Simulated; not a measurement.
## Ge: a failed or faulty run and its cure

System: Ge (Ia-3, 8 atoms in the cell).
Method of run A: DFT, LDA, plane waves, PAW, PAW set soft_1, no spin polarisation.

The structure derives from a Materials Project entry. The run did not end well. Text and figures count atoms from 1; the logs count them from 0 in places.

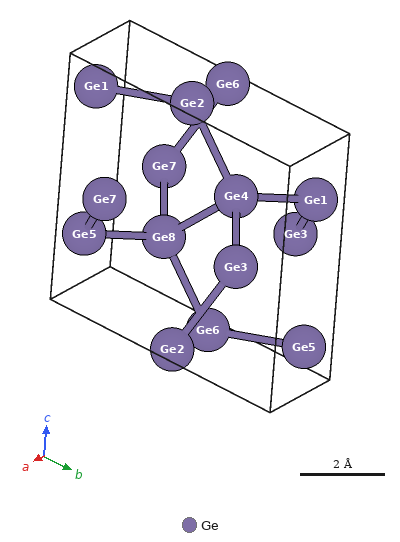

Fig. 1: The structure as given in the input (ball-and-stick view of the cell of the calculation, seen slightly off an axis; atoms are numbered from 1 in the order of the input).

**The input, run A**
```yaml
crystal:
  lattice:
    - [-3.48417028, 3.48417028, 3.48417028]
    - [3.48417028, -3.48417028, 3.48417028]
    - [3.48417028, 3.48417028, -3.48417028]
  atoms:
    - { symbol: Ge, position: [0.5, 0.0, 0.79889908] }
    - { symbol: Ge, position: [0.79889908, 0.5, 0.0] }
    - { symbol: Ge, position: [0.0, 0.79889908, 0.5] }
    - { symbol: Ge, position: [0.70110092, 0.70110092, 0.70110092] }
    - { symbol: Ge, position: [0.5, 0.0, 0.20110092] }
    - { symbol: Ge, position: [0.20110092, 0.5, 0.0] }
    - { symbol: Ge, position: [0.0, 0.20110092, 0.5] }
    - { symbol: Ge, position: [0.29889908, 0.29889908, 0.29889908] }
basis:
  ecutwfc: "14.7 Ry"
kpoints:
  mp_grid: { grid: [4, 4, 4] }
hamiltonian:
  xc: lda
  pseudopotentials: { kind: paw, paw: { folder: soft_1 } }
scf:
  occupations: { method: gaussian, width: 0.1 }
output:
  forces: true
  eigenvalues: true
  stress: true
relax:
  adjacent_minimum: "off"
  f_tol: 0.005
  max_steps: 80
  cell: { stress_tol: 0.05 }
```

Launched with:
```bash
dft run input.yaml --threads 4 --pin off --max-ram 8192MiB --backend cpu --events-out ev --progress --plain --runs-dir out
```

Hardware: 4 threads of Arm Neoverse V1, 24 GiB of memory available, shared host.

**Output, shortened to warnings, some set-up lines, iterations and results (run A)**
```
Warning: basis.ecutwfc = 200.00368890801178 eV is below the records' recommended 420 eV, and the density's cutoff is lower with it unless basis.ecutrho_ratio is high enough to keep the records' density cutoff: compare with a run at a higher cutoff
Warning: [file] the record states the generating functional pbe (its physics header spells it `PBE`), which answers neither for hamiltonian.xc's functional nor for the lda family's — results may be inconsistent (PPs are generated against a specific XC)
Error: variable-cell relaxation did not converge after 80 `relax_step` rows, as none of its last 34 fresh-basis SCF(s) at a relaxed cell met both thresholds with a finite energy. The last misses `relax.cell.stress_tol`: largest allowed force component 2.07e-4 eV/Å (`relax.f_tol` 5.00e-3 eV/Å), stress off the target on the free part of the cell 9.05e-2 GPa (`relax.cell.stress_tol` 5.00e-2 GPa), …
Basis set: ecut = 200.00368890801178 eV, 1061 PW (Γ)
Symmetry: 24 space group operations
k-points: 8 of 64
Initial density: superposition of atomic densities (chi_scale 0.1, normalization cell)
[...]
SCF iter   1: F=—  HF=-33701.565220 eV  |F-HF|=—  |Δ(HF+E_count)|=         —  Δρ=4.08e-2  dr2=1.99e0  ethr=3.10e-3  ⟨swp⟩=6.0  Hψ=2062  notcnv=0  defer=1
SCF iter   2: F=—  HF=-33693.987345 eV  |F-HF|=—  |Δ(HF+E_count)|=    7.58e0  Δρ=1.77e-2  dr2=5.41e-1  ethr=1.78e-3  ⟨swp⟩=2.5  Hψ=1139  notcnv=0  defer=49
SCF iter   3: F=—  HF=-33693.424399 eV  |F-HF|=—  |Δ(HF+E_count)|=   5.63e-1  Δρ=8.64e-3  dr2=1.12e-1  ethr=4.83e-4  ⟨swp⟩=2.0  Hψ=990  notcnv=0  defer=49
SCF iter   4: F=—  HF=-33693.378115 eV  |F-HF|=—  |Δ(HF+E_count)|=   4.63e-2  Δρ=7.69e-4  dr2=1.27e-3  ethr=1.00e-4  ⟨swp⟩=2.0  Hψ=622  notcnv=0  defer=49
SCF iter   5: F=—  HF=-33693.378211 eV  |F-HF|=—  |Δ(HF+E_count)|=   9.56e-5  Δρ=2.13e-4  dr2=3.63e-5  ethr=1.14e-6  ⟨swp⟩=2.0  Hψ=942  notcnv=0  defer=49
[... 471 lines ...]
SCF iter   1: F=—  HF=-33693.485961 eV  |F-HF|=—  |Δ(HF+E_count)|=         —  Δρ=2.57e-6  dr2=7.39e-9  ethr=1.11e-8  ⟨swp⟩=3.4  Hψ=3156  notcnv=0
SCF iter   2: F=—  HF=-33693.485957 eV  |F-HF|=—  |Δ(HF+E_count)|=   3.59e-6  Δρ=1.50e-6  dr2=2.55e-9  ethr=6.60e-12  ⟨swp⟩=2.1  Hψ=812  notcnv=0
SCF iter   3: F=-33693.485957 eV  HF=-33693.485957 eV  |F-HF|=2.91e-11  |Δ(HF+E_count)|=  9.60e-10  Δρ=1.76e-7  dr2=2.26e-11  ethr=1.00e-12  ⟨swp⟩=4.4  Hψ=1936  notcnv=0
SCF 80 converged in 3 iterations: F = -33693.485957 eV  dr2 = 2.26e-11
relax step  80: F+E_penalty+E_count = -33693.48595718 eV  Δ(F+E_penalty+E_count) = -7.130e-10 eV  max|allowed force component| = 2.075e-4 eV/Å  Δτ_max = 0.0000 Å  P = +0.090 …
basis re-selected at this cell: Δ(F+E_penalty+E_count) = -7.130e-10 eV, ΔP = +0.092 GPa vs the last step (what re-selecting the basis moved, of the pressure what is left beyond the Pulay correction that the steps carried, after the strain that the cell walked since its last selection, with what the …
Step failed. What follows is not a result of the run: it is the report of the last solve that finished, which converged after 3 SCF iterations.
Free energy (F): -33693.485957 eV
Harris-Foulkes:  -33693.485957 eV  (|F-HF|=2.91e-11)
Internal energy: -33693.473047 eV  (E = F + TS)
E sigma→0 (E₀):  -33693.479502 eV
Entropy (-TS):   -0.012910 eV (-1.614 meV/atom)
Fermi energy:    9.057880 eV
--- Per-component energies (eV) ---
  E_band       = -1393.211449
  E_kinetic    = 784.979694
  E_local      = -16905.564170  (includes V_loc(G=0)·N_el)
  E_nonlocal   = 2016.748607
  E_hartree    = 8084.443523
  E_xc         = -579.072628
  E_vxc        = -534.024513  (∫ρ·V_xc dr)
  E_paw        = -15717.807311  (= ΣΔE_a)
  E_vpaw       = -2924.375425  (= ΣTr[D̂ρ^β])
  E_aug_tail   = 0.136519  (compensation charges beyond the density's cutoff)
  E_ewald      = -11392.603893
  E_core_change = 15.266612  (= ΣΔE_core)
  E_smearing   = -0.012910  (= −TS)
  E_closure    = 0.000000  (closes the sum)
  Σ components = -33693.485957   (vs F -33693.485957, Δ=0.00e0)
--- Forces (eV/Å), atoms counted from 1 ---
  atom   1  Ge     0.00020749     0.00020749    -0.00020749
  atom   2  Ge    -0.00020749     0.00020749     0.00020749
  atom   3  Ge     0.00020749    -0.00020749     0.00020749
  atom   4  Ge    -0.00020749    -0.00020749    -0.00020749
  atom   5  Ge    -0.00020749    -0.00020749     0.00020749
  atom   6  Ge     0.00020749    -0.00020749    -0.00020749
  atom   7  Ge    -0.00020749     0.00020749    -0.00020749
  atom   8  Ge     0.00020749     0.00020749     0.00020749
  max |Σ_I F_I| component: 1.50e-17 eV/Å
--- Stress (GPa, compression-positive) ---
        0.090498       0.000000       0.000000
        0.000000       0.090498       0.000000
       -0.000000       0.000000       0.090498
  P = ⅓ Tr σ = 0.0905 GPa (0.905 kbar)
End of that report.
this run last wrote the structure of step 80 to [file]
[...]
```

**Diagnose this run and give a change of the input that cures it.**

Settings noted for this run: basis.ecutwfc set to 14.7 Ry (from 420); kpoints.mp_grid.grid set to [4, 4, 4] (from [8, 8, 8]). The run did not converge: “variable-cell relaxation did not converge after 80 `relax_step` rows, as none of its last 34 fresh-basis SCF(s) at a relaxed cell met both thresholds with a finite energy …” Its last values aren't those of a finished run. Warnings of the run: the cutoff is below the recommended one; the PAW datasets were made with another functional.

A run of the same system that converges differs from this input as follows (lines with − go, lines with + come):
```diff
-  ecutwfc: "14.7 Ry"
+  ecutwfc: 420
-  mp_grid: { grid: [4, 4, 4] }
+  mp_grid: { grid: [8, 8, 8] }
```

**Output, shortened to warnings, some set-up lines, iterations and results (run B)**
```
Warning: [file] the record states the generating functional pbe (its physics header spells it `PBE`), which answers neither for hamiltonian.xc's functional nor for the lda family's — results may be inconsistent (PPs are generated against a specific XC)
Basis set: ecut = 420 eV, 3319 PW (Γ)
Symmetry: 24 space group operations
k-points: 35 of 512
Initial density: superposition of atomic densities (chi_scale 0.1, normalization cell)
[...]
SCF iter   1: F=—  HF=-33725.171442 eV  |F-HF|=—  |Δ(HF+E_count)|=         —  Δρ=3.18e-2  dr2=1.49e0  ethr=3.10e-3  ⟨swp⟩=5.8  Hψ=8428  notcnv=0  defer=7
SCF iter   2: F=—  HF=-33724.985629 eV  |F-HF|=—  |Δ(HF+E_count)|=   1.86e-1  Δρ=2.05e-2  dr2=6.75e-1  ethr=1.33e-3  ⟨swp⟩=2.0  Hψ=3012  notcnv=0  defer=160
SCF iter   3: F=—  HF=-33724.828212 eV  |F-HF|=—  |Δ(HF+E_count)|=   1.57e-1  Δρ=2.89e-3  dr2=1.98e-2  ethr=6.03e-4  ⟨swp⟩=2.1  Hψ=3040  notcnv=0  defer=160
SCF iter   4: F=—  HF=-33724.819687 eV  |F-HF|=—  |Δ(HF+E_count)|=   8.52e-3  Δρ=1.87e-3  dr2=7.53e-3  ethr=1.77e-5  ⟨swp⟩=2.0  Hψ=3727  notcnv=0  defer=160
SCF iter   5: F=—  HF=-33724.818481 eV  |F-HF|=—  |Δ(HF+E_count)|=   1.21e-3  Δρ=4.99e-4  dr2=5.17e-4  ethr=6.72e-6  ⟨swp⟩=2.0  Hψ=4179  notcnv=0  defer=160
[... 22 lines ...]
SCF iter   4: F=—  HF=-33724.878059 eV  |F-HF|=—  |Δ(HF+E_count)|=   3.00e-8  Δρ=1.32e-6  dr2=3.31e-9  ethr=6.56e-11  ⟨swp⟩=3.0  Hψ=4438  notcnv=0
SCF iter   5: F=—  HF=-33724.878059 eV  |F-HF|=—  |Δ(HF+E_count)|=   1.32e-9  Δρ=3.24e-7  dr2=2.06e-10  ethr=2.96e-12  ⟨swp⟩=2.0  Hψ=4339  notcnv=0
SCF iter   6: F=-33724.878059 eV  HF=-33724.878059 eV  |F-HF|=0.00e0  |Δ(HF+E_count)|=  4.37e-11  Δρ=8.50e-8  dr2=1.44e-11  ethr=1.00e-12  ⟨swp⟩=4.5  Hψ=7372  notcnv=0
SCF 4 converged in 6 iterations: F = -33724.878059 eV  dr2 = 1.44e-11
relax step   4: F+E_penalty+E_count = -33724.87805864 eV  Δ(F+E_penalty+E_count) = +1.507e-3 eV  max|allowed force component| = 3.887e-3 eV/Å  Δτ_max = 0.0000 Å  P = +0.024 …
basis re-selected at this cell: Δ(F+E_penalty+E_count) = +1.507e-3 eV, ΔP = -0.001 GPa vs the last step (what re-selecting the basis moved, of the pressure what is left beyond the Pulay correction that the steps carried, after the strain that the cell walked since its last selection, with what the …
SCF converged after 6 iterations
Free energy (F): -33724.878059 eV
Harris-Foulkes:  -33724.878059 eV  (|F-HF|=0.00e0)
Internal energy: -33724.872678 eV  (E = F + TS)
E sigma→0 (E₀):  -33724.875368 eV
Entropy (-TS):   -0.005381 eV (-0.673 meV/atom)
Fermi energy:    9.626859 eV
--- Per-component energies (eV) ---
  E_band       = -1092.924114
  E_kinetic    = 748.172123
  E_local      = -16806.193750  (includes V_loc(G=0)·N_el)
  E_nonlocal   = 1763.698194
  E_hartree    = 8041.270445
  E_xc         = -573.839453
  E_vxc        = -528.076637  (∫ρ·V_xc dr)
  E_paw        = -15470.939949  (= ΣΔE_a)
  E_vpaw       = -2353.065282  (= ΣTr[D̂ρ^β])
  E_aug_tail   = 0.000130  (compensation charges beyond the density's cutoff)
  E_ewald      = -11442.307030
  E_core_change = 15.266612  (= ΣΔE_core)
  E_smearing   = -0.005381  (= −TS)
  E_closure    = 0.000000  (closes the sum)
  Σ components = -33724.878059   (vs F -33724.878059, Δ=0.00e0)
--- Forces (eV/Å), atoms counted from 1 ---
  atom   1  Ge    -0.00388682    -0.00388682     0.00388682
  atom   2  Ge     0.00388682    -0.00388682    -0.00388682
  atom   3  Ge    -0.00388682     0.00388682    -0.00388682
  atom   4  Ge     0.00388682     0.00388682     0.00388682
  atom   5  Ge     0.00388682     0.00388682    -0.00388682
  atom   6  Ge    -0.00388682     0.00388682     0.00388682
  atom   7  Ge     0.00388682    -0.00388682     0.00388682
  atom   8  Ge    -0.00388682    -0.00388682    -0.00388682
  max |Σ_I F_I| component: 2.04e-17 eV/Å
--- Stress (GPa, compression-positive) ---
        0.023869       0.000000       0.000000
        0.000000       0.023869       0.000000
        0.000000      -0.000000       0.023869
  P = ⅓ Tr σ = 0.0239 GPa (0.239 kbar)
--- Relaxed structure (3 steps of the walk, 3 accepted, 1 SCFs on fresh bases) ---
[...]
```

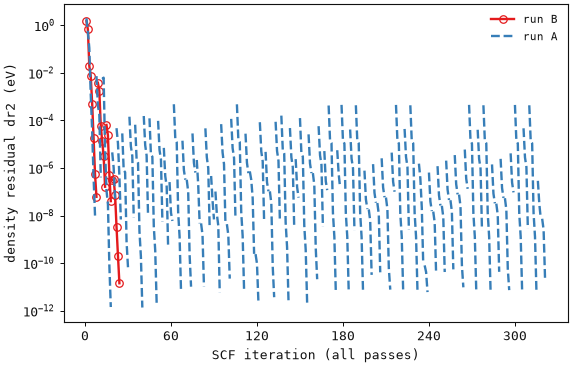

Fig. 2: Convergence of the two runs: density residual dr2 against the SCF iteration. A break in a curve parts two SCF passes. Run B takes 24 iterations in all, and run A stops after 321.

**The two runs side by side**

```csv
quantity,run A,run B
outcome,not converged,converged
free energy per atom (eV),–,−4215.6098
gap on the mesh (eV),–,0.00
pressure (GPa),–,0.02
volume per atom (Å³),–,20.31
largest force (eV/Å),–,0.007
SCF iterations,–,24
irreducible k-points,–,35
wall time (shared host),44 s,28 s
```

Notes on run B: The program warns: the PAW datasets were made with another functional.
